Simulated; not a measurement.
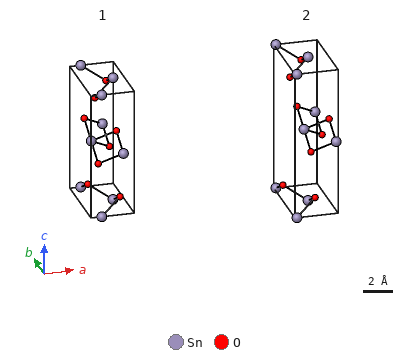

Two geometries of crystalline SnO₂ (set up in C222_1), drawn at one scale. One is the start of a relaxation, the other its converged end. A ball-and-stick model of the conventional cell (2 times the calculation's cell), seen from a free direction. Lengths and directions refer to the drawn axes.

All numbers below come from DFT r2SCAN, scalar-relativistic, plane waves, PAW. Set-up: plane-wave cutoff 500 eV; k-point mesh 12 × 12 × 2; occupations gaussian; smearing width 0.05 eV; no spin polarisation; cell and atoms relaxed; force threshold 0.008 eV/Å; at most 80 steps.

### Which geometry has the lower energy?

Structure 1 is the relaxed one. Case: mode 1 (-13.0 1/cm) frozen in at 0.15 Å; cell and atoms relaxed. Over 12 accepted moves (14 points after the start) the energy falls by 12.7 meV per atom. The largest force component goes from 0.011 to 0.0018 eV/Å. Pressure: 0.00 GPa at the start and 0.02 GPa at the end. The line search rejected the trial step at point 11 of the run, counted from 0. The SCF was repeated once at an unchanged geometry on a basis and grid sized afresh for the cell, which shifted the energy by 1.0 meV per atom at most. The largest moves relative to the cell, 0.67 Å, are those of O atoms. Largest moves by element: O 0.67 Å, Sn 0.65 Å. The drawn cell changes as follows: a 3.189 → 3.204 Å (+0.5 %), b 5.523 → 5.518 Å (−0.1 %), c 11.109 → 9.428 Å (−15.1 %); the volume changes by −14.8 %. The space group, which depends on the tolerance, stays C222_1 (No. 20).

Limits of the set-up: without a dispersion correction the spacing of layers or molecules that only dispersion holds together is unreliable.

The r2SCAN cell relaxation behind this (6 atoms in its input) needed 8.2 min on 2 threads of Arm Neoverse V1, with a peak memory of 0.67 GiB. Launch command: `dft run input.yaml --threads 2 --pin off --max-ram 5120MiB --backend cpu --events-out ev --progress --plain --runs-dir out`. The host was shared, so the time is rough. The program was a development build.
